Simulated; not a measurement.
GaP

Input file:

```
crystal:
  lattice:
    - [0.0, 2.7432985392, 2.7432985392]
    - [2.7432985392, 0.0, 2.7432985392]
    - [2.7432985392, 2.7432985392, 0.0]
  atoms:
    - { symbol: Ga, position: [0.0, 0.0, 0.0] }
    - { symbol: P, position: [0.75, 0.75, 0.75] }
hamiltonian:
  xc: pbe
  pseudopotentials: { kind: paw }
kpoints:
  mp_grid: { grid: [8, 8, 8] }
scf:
  occupations: { method: fermi_dirac, width: 0.05 }
output:
  forces: true
  stress: true
  eigenvalues: true
  write_density: true
  write_potential: true
  elf: true
  volumetric_format: npy
```

Command:

```sh
dft run input.yaml --threads 1 --pin off --max-ram 2560MiB --backend cpu --events-out ev --progress --plain --runs-dir out
```

Below, planes, directions and counts refer to the conventional cell (a = 5.49 Å, b = 5.49 Å, c = 5.49 Å, α = 90.00°, β = 90.00°, γ = 90.00°).

Space group F-43m.

The calculation used Kohn-Sham DFT of a periodic cell, PBE, built-in PAW.

What can the converged valence pseudo-density and electron localisation function tell about the bonding?

Ga–P (2.38 Å): the density is about 0.54 e/Å³ at the midpoint; the ELF peaks at about 0.90 in the valence shell of P, 0.9 Å from its nucleus, and is about 0.75 at the midpoint.

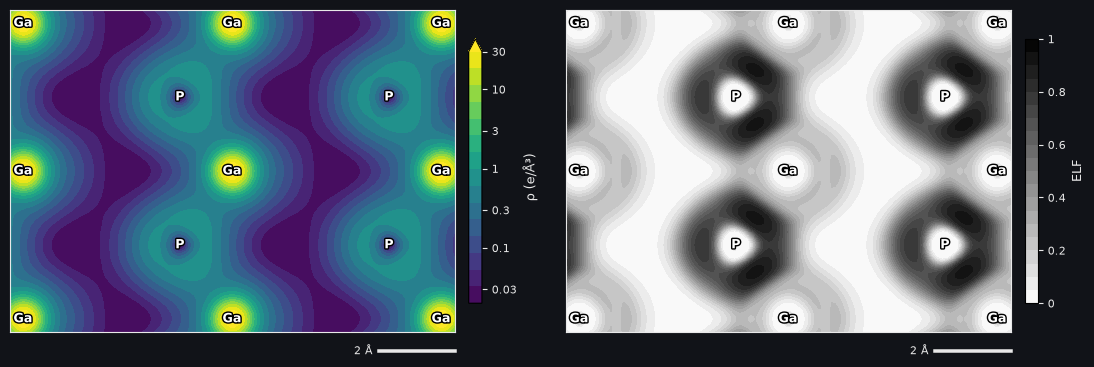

Computed valence pseudo-density and electron localisation function on the (101) plane of the conventional cell, in this order. 

A run of the PBE single point behind this (2 atoms in its input) took 2.1 s (wall time) on one thread of Intel Xeon at 2.3 GHz, with a peak memory of 0.33 GiB. The host was shared, and the program was a development build.
